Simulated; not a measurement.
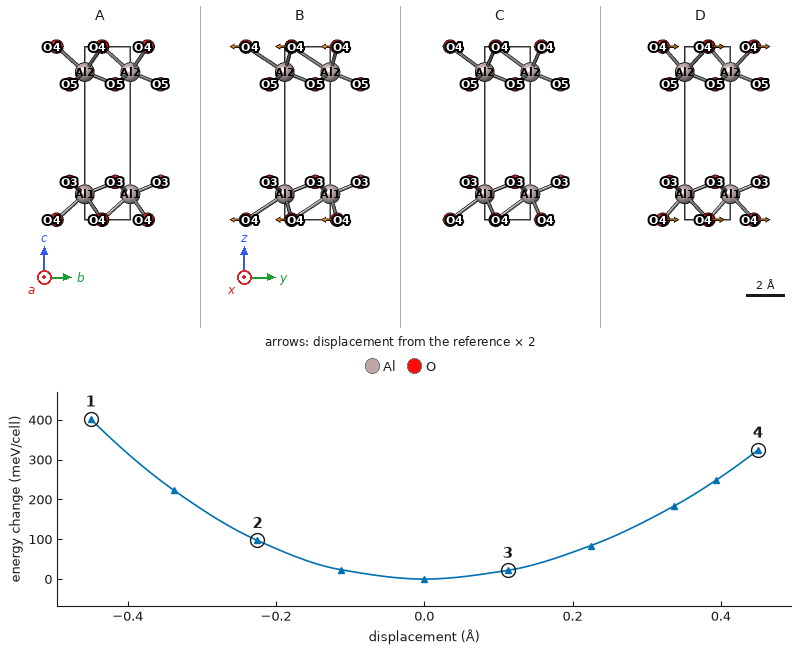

A scan of a crystal of Al$_{2}$O$_{3}$ (P-6m2): O4 (one in each cell of 5 atoms) is moved along Cartesian [0 1 0], all else fixed. The frames are shuffled; the numbered points of the plot belong to them. The picture is a ball-and-stick view of the cell of the calculation, seen along the a axis. Orange arrows: displacements from the reference.

Method: DFT LDA, scalar-relativistic, plane waves, PAW. (plane-wave cutoff 420 eV; k-point mesh 12 × 12 × 4; occupations gaussian; smearing width 0.05 eV; no spin polarisation). Energies (free energies at the smearing named) are counted from the relaxed crystal.

### Match the frames to the points.

Point 1 is frame B (the displacement −0.45 Å, 402 meV/cell); 2 is frame C (the displacement −0.225 Å, 97 meV/cell); 3 is frame A (the displacement 0.1125 Å, 22 meV/cell); 4 is frame D (the displacement 0.45 Å, 324 meV/cell). Of the computed points the lowest is at the displacement 0.00 Å, 0 meV/cell. At the ends of the scan the energy is 402 meV/cell (−0.45 Å) and 324 meV/cell (0.45 Å). The curvature at zero is about 3.6 eV/Å². The well is lopsided: at ±0.4500 Å the energy is 1.2 times higher on the negative side. The distortion takes the space group from P-6m2 to Amm2.

Limits of the set-up: layers or molecules are held without a dispersion correction, so any spacing between them is unreliable.

Cost: 10 of the runs behind this (LDA single point; inputs of 5 atoms) took 8.2 to 17 s of wall time each (median 13 s), on one thread of Intel Xeon Platinum 8259CL (Skylake/Cascade Lake). Launch command: `dft run input.yaml --threads 1 --pin off --max-ram 2560MiB --backend cpu --events-out ev --progress --plain --runs-dir out`. The hosts were shared with other jobs. The program was a development build.
